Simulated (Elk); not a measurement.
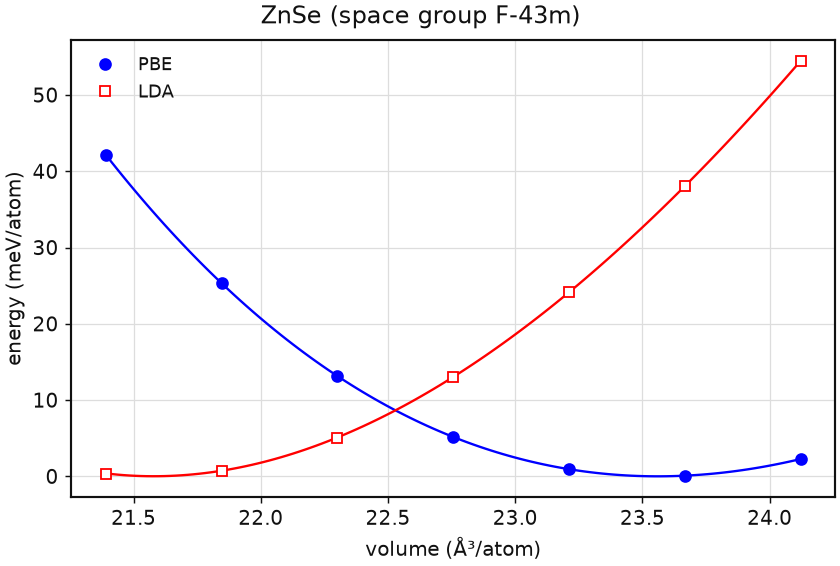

The figure shows the energy against volume, with one curve for each functional, for ZnSe (space group F-43m).

Computed with Elk 11.2.3 (patched build): all-electron LAPW DFT, no spin polarisation; energies at scaled volumes of the given cell, shape and fractions fixed, counted from the fit's minimum, third-order Birch-Murnaghan fit. All runs: no spin polarisation.

```
       setting             value
        k mesh             8×8×8
   occupations       Fermi–Dirac
smearing width           0.05 eV
    potentials  APW+lo converged
```

Order the curves by fitted equilibrium volume, smallest first.

LDA 21.579, PBE 23.560 Å³/atom.

Order the curves by fitted bulk modulus, smallest first.

PBE 56.6, LDA 71.7 GPa.

Timing: of two timed runs behind this (inputs of 2 atoms), the shorter took 9.4 min of wall time and the longer 22 min, on 4 threads of Arm Neoverse V2 or Intel Xeon at 2.5 GHz (Skylake/Cascade Lake). The hosts were shared with other jobs.
